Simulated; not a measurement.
System: rocksalt AgCl, space group Fm-3m, 2 atoms in the primitive cell. The cell is scaled uniformly. Method: LDA, all-electron LAPW, no spin polarisation, no spin-orbit coupling, 8×8×8 k mesh.

At a = 5.470 Å the lowest conduction levels at the points plotted lie 0.61 eV (Γ), 2.01 eV (X), 3.33 eV (K) and 3.84 eV (L) above the valence top at L.

**How does each level move from a = 5.358 Å to a = 5.577 Å?**

Γ stays within 0.01 eV, X rises by 0.21 eV, K rises by 0.05 eV and L rises by 0.33 eV. Straight lines against ln V have slopes of −0.1 eV at Γ, +1.8 eV at X, +0.4 eV at K and +2.8 eV at L. The lowest is the one at Γ, over the whole range, so among these points the gap stays indirect.

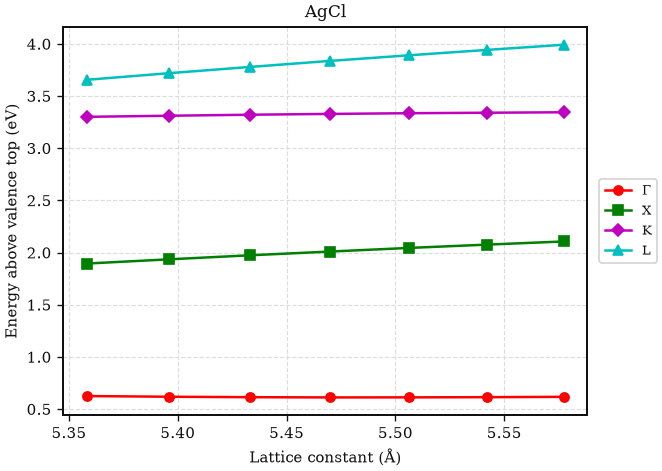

Lowest conduction level at each named k point, counted from the valence-band top at L.

| cell | Γ (eV) | X (eV) | K (eV) | L (eV) | pressure (GPa) |
| --- | --- | --- | --- | --- | --- |
| a = 5.358 Å | 0.63 | 1.90 | 3.30 | 3.66 | −0.1 |
| a = 5.396 Å | 0.62 | 1.94 | 3.31 | 3.72 | −1.5 |
| a = 5.433 Å | 0.61 | 1.97 | 3.32 | 3.78 | −2.7 |
| a = 5.470 Å | 0.61 | 2.01 | 3.33 | 3.84 | −3.8 |
| a = 5.506 Å | 0.61 | 2.05 | 3.34 | 3.89 | −4.7 |
| a = 5.542 Å | 0.61 | 2.08 | 3.34 | 3.94 | −5.5 |
| a = 5.577 Å | 0.62 | 2.11 | 3.35 | 3.99 | −6.2 |

LDA, GGA and most meta-GGA functionals understate gaps.

Time and hardware: 7 timed runs behind this (LDA single point; inputs of 2 atoms) took 8.7 to 14 s of wall time each (median 10 s), on one thread of AMD EPYC 7R43 (Zen 3). Launch command: `dft run input.yaml --threads 1 --pin off --max-ram 3072MiB --backend cpu --events-out ev --progress --plain --runs-dir out`. The hosts were shared, so the times are rough. The program was a development build.
